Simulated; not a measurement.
**Two runs on Th2N2O**

System: Th2N2O (5 atoms in the cell).
Method of run 1: DFT PBE+U by linear response, scalar-relativistic, plane waves, PAW, no spin polarisation.

The structure derives from a Materials Project entry. Text and figures count atoms from 1; the logs count them from 0 in places.

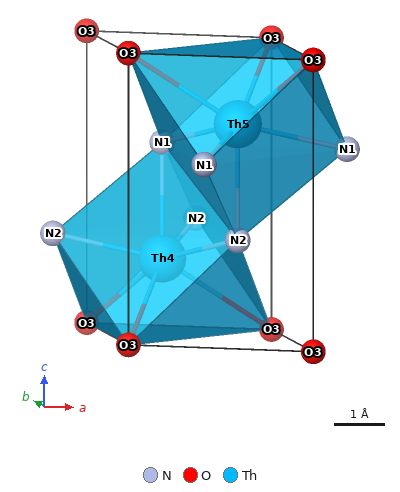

**Figure 1.** The structure (polyhedral view of the cell of the calculation, seen slightly off an axis; polyhedra are completed across the faces of the cell; atoms are numbered from 1 in the order of the input).

## Input, run 1
```yaml
crystal:
  lattice:
    - [3.9514020208, 0.0, 0.0]
    - [-1.9757010104, 3.4220145305, 0.0]
    - [0.0, 0.0, 5.9879672607]
  atoms:
    - { symbol: "N", position: [0.3333333333, 0.6666666667, 0.6512239679] }
    - { symbol: "N", position: [0.6666666667, 0.3333333333, 0.3487760321] }
    - { symbol: O, position: [0.0, 0.0, 0.0] }
    - { symbol: Th, position: [0.3333333333, 0.6666666667, 0.2532243117] }
    - { symbol: Th, position: [0.6666666667, 0.3333333333, 0.7467756883] }
basis:
  ecutwfc: 420
  ecutrho_ratio: 4
kpoints:
  mp_grid: { grid: [6, 6, 4] }
hamiltonian:
  xc: pbe
  hubbard:
    sites: [{ species: Th, l: f, u_eff: linear-response }]
    lr: { qmesh: [2, 2, 2] }
scf:
  occupations: { method: gaussian, width: 0.05 }
output:
  forces: true
  stress: true
  eigenvalues: true
  populations: true
  hubbard: { sites: [{ species: Th, l: f }] }
  dos: { projected: true, de: 0.02 }
  write_density: true
  write_potential: true
  elf: true
  volumetric_format: npy
```

Command:
```bash
dft run input.yaml --threads 8 --pin off --max-ram 12288MiB --backend cpu --events-out ev --progress --plain --runs-dir out
```

Hardware: 8 threads of Arm Neoverse V1, 24 GiB of memory available, shared host.

## Output, shortened to warnings, some set-up lines, iterations and results (run 1)
```
Warning: output.stress: scf.convergence.dr2_threshold = 1e-7 eV (the SCF's general default) is looser than the 5e-10 eV advised for a printed stress (1e-10 eV for each atom of the cell: 5). What an SCF threshold leaves in a stress goes as its square root, and in the free energy as the threshold itself, and one threshold admits the most on a small cell: of the crystals measured, under no hybrid …
Basis set: ecut = 420 eV, 1569 PW (Γ), exchange–correlation on 54×54×90 points (8 copies of the dense FFT grid, shifted against one another)
Symmetry: 12 space group operations
k-points: 24 of 144
Initial density: superposition of atomic densities (chi_scale 0.1, normalization cell, long waves of neutral atoms under a Hubbard term (reshape's long-wave potential 0.04 eV rms, cloud 2.77 Å wide))
[...]
SCF iter   1: F=—  HF=-27815.096931 eV  |F-HF|=—  |Δ(HF+E_count)|=         —  Δρ=1.20e-1  dr2=1.89e1  ethr=4.74e-2  ⟨swp⟩=2.0  Hψ=3360  notcnv=0
SCF iter   2: F=—  HF=-27811.961840 eV  |F-HF|=—  |Δ(HF+E_count)|=    3.14e0  Δρ=6.35e-2  dr2=2.50e0  ethr=4.73e-2  ⟨swp⟩=4.0  Hψ=1648  notcnv=0
SCF iter   3: F=—  HF=-27811.603187 eV  |F-HF|=—  |Δ(HF+E_count)|=   3.59e-1  Δρ=2.35e-2  dr2=4.53e-1  ethr=6.25e-3  ⟨swp⟩=4.0  Hψ=1622  notcnv=0  defer=2
SCF iter   4: F=—  HF=-27811.581652 eV  |F-HF|=—  |Δ(HF+E_count)|=   2.15e-2  Δρ=8.19e-3  dr2=9.54e-2  ethr=1.13e-3  ⟨swp⟩=5.7  Hψ=1828  notcnv=0  defer=44
SCF iter   5: F=—  HF=-27811.578358 eV  |F-HF|=—  |Δ(HF+E_count)|=   3.29e-3  Δρ=3.77e-3  dr2=1.33e-2  ethr=2.39e-4  ⟨swp⟩=5.0  Hψ=1761  notcnv=0  defer=40
[... 17 lines ...]
SCF iter   6: F=—  HF=-27810.011314 eV  |F-HF|=—  |Δ(HF+E_count)|=   2.31e-3  Δρ=1.06e-3  dr2=1.18e-3  ethr=1.37e-5  ⟨swp⟩=2.1  Hψ=944  notcnv=0  defer=24
SCF iter   7: F=—  HF=-27810.011561 eV  |F-HF|=—  |Δ(HF+E_count)|=   2.47e-4  Δρ=2.53e-4  dr2=8.47e-5  ethr=2.95e-6  ⟨swp⟩=2.1  Hψ=833  notcnv=0  defer=24
SCF iter   8: F=—  HF=-27810.011593 eV  |F-HF|=—  |Δ(HF+E_count)|=   3.21e-5  Δρ=3.93e-5  dr2=1.66e-6  ethr=2.12e-7  ⟨swp⟩=2.5  Hψ=930  notcnv=0  defer=24
SCF iter   9: F=-27810.011595 eV  HF=-27810.011595 eV  |F-HF|=3.31e-8  |Δ(HF+E_count)|=   1.40e-6  Δρ=8.12e-6  dr2=4.36e-8  ethr=2.50e-10  ⟨swp⟩=19.9  Hψ=6157  notcnv=0
SCF 2 converged in 9 iterations: F = -27810.011595 eV  dr2 = 4.36e-8
SCF converged after 9 iterations
Free energy (F): -27810.011595 eV
Harris-Foulkes:  -27810.011595 eV  (|F-HF|=3.31e-8)
Internal energy: -27810.011595 eV  (E = F + TS)
E sigma→0 (E₀):  -27810.011595 eV
Fermi energy:    14.863427 eV
--- Per-component energies (eV) ---
  E_band       = 78.149311
  E_kinetic    = 891.878805
  E_local      = -1269.777328  (includes V_loc(G=0)·N_el)
  E_nonlocal   = 452.629369
  E_hartree    = 386.643770
  E_xc         = -976.595478
  E_vxc        = -608.023981  (∫ρ·V_xc dr)
  E_hubbard    = 1.412960  (on-site DFT+U / exact-exchange correction)
  E_vhub       = 1.345334  (the Hubbard potential's part of the band-sum identity)
  E_paw        = -24506.651364  (= ΣΔE_a)
  E_vpaw       = -163.192534  (= ΣTr[D̂ρ^β])
  E_aug_tail   = 0.002572  (compensation charges beyond the density's cutoff)
  E_ewald      = -2789.554901
  E_smearing   = -0.000000  (= −TS)
  E_closure    = 0.000000  (closes the sum)
  Σ components = -27810.011595   (vs F -27810.011595, Δ=0.00e0)
--- Forces (eV/Å), atoms counted from 1 ---
  atom   1  N     -0.00000000    -0.00000000     0.07033527
  atom   2  N     -0.00000000     0.00000000    -0.07033527
  atom   3  O      0.00000000     0.00000000     0.00000000
  atom   4  Th    -0.00000000     0.00000000     0.06668841
  atom   5  Th    -0.00000000    -0.00000000    -0.06668841
  max |Σ_I F_I| component: 1.57e-16 eV/Å
--- Stress (GPa, compression-positive) ---
        2.866341       0.000000       0.000000
        0.000000       2.866341       0.000000
       -0.000000       0.000000       2.493316
  P = ⅓ Tr σ = 2.7420 GPa (27.420 kbar)
Occupation matrices written to [file]
--- Löwdin populations: 5 sites ---
  site symbol       q [e]
     0      N      5.5152
     1      N      5.5152
     2      O      6.6513
     3     Th     11.1097
     4     Th     11.1097
  spilling = 0.002471 (of n_electrons = 40.000000)
--- Occupation matrices: 2 shells (run DFT+U table (all-electron-ortho-atomic); ε = 4.24e-4) ---
  Th3 f_5F: site group C3v (3m)
  Th3 f_5F -      Tr n = 0.2911  λ = 0.032 0.033 0.033 0.039 0.039 0.042 0.072  [y(3x2-y2) 0.52 A1(1.00) | 2× z(x2-y2) 0.41 E(1.00) | 2× xz2 0.41 E(1.00) | x(x2-3y2) 1.00 A2(1.00) | z3 0.52 A1(1.00)]
  Th4 f_5F: site group C3v (3m)
  Th4 f_5F -      Tr n = 0.2911  λ = 0.032 0.033 0.033 0.039 0.039 0.042 0.072  [y(3x2-y2) 0.52 A1(1.00) | 2× z(x2-y2) 0.41 E(1.00) | 2× xz2 0.41 E(1.00) | x(x2-3y2) 1.00 A2(1.00) | z3 0.52 A1(1.00)]
  Tr n, λ and their labels are of the run-group-symmetrised matrices; stabiliser: 24 of 24 elements of G0×{1,Θ} (closed), max defect 2.7e-16 at τ = 9.0e-5
```

For run 2 the input was changed thus:
```diff
-    sites: [{ species: Th, l: f, u_eff: linear-response }]
-    lr: { qmesh: [2, 2, 2] }
+    sites: [{ species: Th, l: f, u_eff: self-consistent }]
+    lr: { qmesh: [2, 2, 2], max_cycles: 8 }
```

What does this change do to the results?

The total energies belong to different models, so their difference says nothing on which is more stable or more accurate. The pressure goes from 2.74 to 2.49 GPa. On the same kind of shared host run 2 took about 3.6 times as long.

## Output, shortened to warnings, some set-up lines, iterations and results (run 2)
```
Warning: output.stress: scf.convergence.dr2_threshold = 1e-7 eV (the SCF's general default) is looser than the 5e-10 eV advised for a printed stress (1e-10 eV for each atom of the cell: 5). What an SCF threshold leaves in a stress goes as its square root, and in the free energy as the threshold itself, and one threshold admits the most on a small cell: of the crystals measured, under no hybrid …
Basis set: ecut = 420 eV, 1569 PW (Γ), exchange–correlation on 54×54×90 points (8 copies of the dense FFT grid, shifted against one another)
Symmetry: 12 space group operations
k-points: 24 of 144
Initial density: superposition of atomic densities (chi_scale 0.1, normalization cell, long waves of neutral atoms under a Hubbard term (reshape's long-wave potential 0.04 eV rms, cloud 2.77 Å wide))
[...]
SCF iter   1: F=—  HF=-27815.096931 eV  |F-HF|=—  |Δ(HF+E_count)|=         —  Δρ=1.20e-1  dr2=1.89e1  ethr=4.74e-2  ⟨swp⟩=2.0  Hψ=3360  notcnv=0
SCF iter   2: F=—  HF=-27811.961840 eV  |F-HF|=—  |Δ(HF+E_count)|=    3.14e0  Δρ=6.35e-2  dr2=2.50e0  ethr=4.73e-2  ⟨swp⟩=4.0  Hψ=1648  notcnv=0
SCF iter   3: F=—  HF=-27811.603187 eV  |F-HF|=—  |Δ(HF+E_count)|=   3.59e-1  Δρ=2.35e-2  dr2=4.53e-1  ethr=6.25e-3  ⟨swp⟩=4.0  Hψ=1622  notcnv=0  defer=2
SCF iter   4: F=—  HF=-27811.581652 eV  |F-HF|=—  |Δ(HF+E_count)|=   2.15e-2  Δρ=8.19e-3  dr2=9.54e-2  ethr=1.13e-3  ⟨swp⟩=5.7  Hψ=1828  notcnv=0  defer=44
SCF iter   5: F=—  HF=-27811.578358 eV  |F-HF|=—  |Δ(HF+E_count)|=   3.29e-3  Δρ=3.77e-3  dr2=1.33e-2  ethr=2.39e-4  ⟨swp⟩=5.0  Hψ=1761  notcnv=0  defer=40
[... 50 lines ...]
SCF iter   6: F=—  HF=-27810.134484 eV  |F-HF|=—  |Δ(HF+E_count)|=   2.28e-3  Δρ=1.07e-3  dr2=1.20e-3  ethr=1.40e-5  ⟨swp⟩=2.1  Hψ=950  notcnv=0  defer=24
SCF iter   7: F=—  HF=-27810.134746 eV  |F-HF|=—  |Δ(HF+E_count)|=   2.62e-4  Δρ=2.58e-4  dr2=8.79e-5  ethr=3.00e-6  ⟨swp⟩=2.1  Hψ=824  notcnv=0  defer=24
SCF iter   8: F=—  HF=-27810.134783 eV  |F-HF|=—  |Δ(HF+E_count)|=   3.77e-5  Δρ=3.94e-5  dr2=1.72e-6  ethr=2.20e-7  ⟨swp⟩=2.5  Hψ=912  notcnv=0  defer=24
SCF iter   9: F=-27810.134785 eV  HF=-27810.134785 eV  |F-HF|=3.16e-8  |Δ(HF+E_count)|=   1.50e-6  Δρ=8.06e-6  dr2=4.39e-8  ethr=2.50e-10  ⟨swp⟩=19.8  Hψ=6165  notcnv=0
SCF 5 converged in 9 iterations: F = -27810.134785 eV  dr2 = 4.39e-8
SCF converged after 9 iterations
Free energy (F): -27810.134785 eV
Harris-Foulkes:  -27810.134785 eV  (|F-HF|=3.16e-8)
Internal energy: -27810.134785 eV  (E = F + TS)
E sigma→0 (E₀):  -27810.134785 eV
Fermi energy:    14.849697 eV
--- Per-component energies (eV) ---
  E_band       = 78.113607
  E_kinetic    = 891.920180
  E_local      = -1270.211054  (includes V_loc(G=0)·N_el)
  E_nonlocal   = 453.008817
  E_hartree    = 386.733654
  E_xc         = -976.485495
  E_vxc        = -607.893960  (∫ρ·V_xc dr)
  E_hubbard    = 1.314472  (on-site DFT+U / exact-exchange correction)
  E_vhub       = 1.250383  (the Hubbard potential's part of the band-sum identity)
  E_paw        = -24506.863029  (= ΣΔE_a)
  E_vpaw       = -163.430340  (= ΣTr[D̂ρ^β])
  E_aug_tail   = 0.002571  (compensation charges beyond the density's cutoff)
  E_ewald      = -2789.554901
  E_smearing   = -0.000000  (= −TS)
  E_closure    = -0.000000  (closes the sum)
  Σ components = -27810.134785   (vs F -27810.134785, Δ=0.00e0)
--- Forces (eV/Å), atoms counted from 1 ---
  atom   1  N      0.00000000    -0.00000000     0.06458968
  atom   2  N      0.00000000     0.00000000    -0.06458968
  atom   3  O      0.00000000     0.00000000     0.00000000
  atom   4  Th     0.00000000     0.00000000     0.06318602
  atom   5  Th    -0.00000000    -0.00000000    -0.06318602
  max |Σ_I F_I| component: 1.41e-16 eV/Å
--- Stress (GPa, compression-positive) ---
        2.606620      -0.000000       0.000000
       -0.000000       2.606620       0.000000
        0.000000       0.000000       2.266526
  P = ⅓ Tr σ = 2.4933 GPa (24.933 kbar)
Occupation matrices written to [file]
--- Löwdin populations: 5 sites ---
  site symbol       q [e]
     0      N      5.5127
     1      N      5.5127
     2      O      6.6495
     3     Th     11.1133
     4     Th     11.1133
  spilling = 0.002461 (of n_electrons = 40.000000)
--- Occupation matrices: 2 shells (run DFT+U table (all-electron-ortho-atomic); ε = 4.40e-4) ---
  Th3 f_5F: site group C3v (3m)
  Th3 f_5F -      Tr n = 0.2967  λ = 0.033 0.034 0.034 0.040 0.040 0.043 0.074  [y(3x2-y2) 0.52 A1(1.00) | 2× z(x2-y2) 0.41 E(1.00) | 2× xz2 0.41 E(1.00) | x(x2-3y2) 1.00 A2(1.00) | z3 0.52 A1(1.00)]
  Th4 f_5F: site group C3v (3m)
  Th4 f_5F -      Tr n = 0.2967  λ = 0.033 0.034 0.034 0.040 0.040 0.043 0.074  [y(3x2-y2) 0.52 A1(1.00) | 2× z(x2-y2) 0.41 E(1.00) | 2× xz2 0.41 E(1.00) | x(x2-3y2) 1.00 A2(1.00) | z3 0.52 A1(1.00)]
  Tr n, λ and their labels are of the run-group-symmetrised matrices; stabiliser: 24 of 24 elements of G0×{1,Θ} (closed), max defect 2.8e-16 at τ = 9.3e-5
```

## The two runs side by side

| quantity | run 1 | run 2 |
| --- | --- | --- |
| outcome | converged | converged |
| free energy per atom (eV) | −5562.0023 | −5562.0270 |
| gap on the mesh (eV) | 1.96 | 1.96 |
| pressure (GPa) | 2.74 | 2.49 |
| largest force (eV/Å) | 0.070 | 0.065 |
| irreducible k-points | 24 | 24 |
| plane waves at Γ | 1569 | 1569 |
| wall time (shared host) | 14 s | 52 s |

For both runs: Warnings: the SCF threshold is looser than advised for the printed stress. Spin–orbit coupling is left out, which matters for Th.
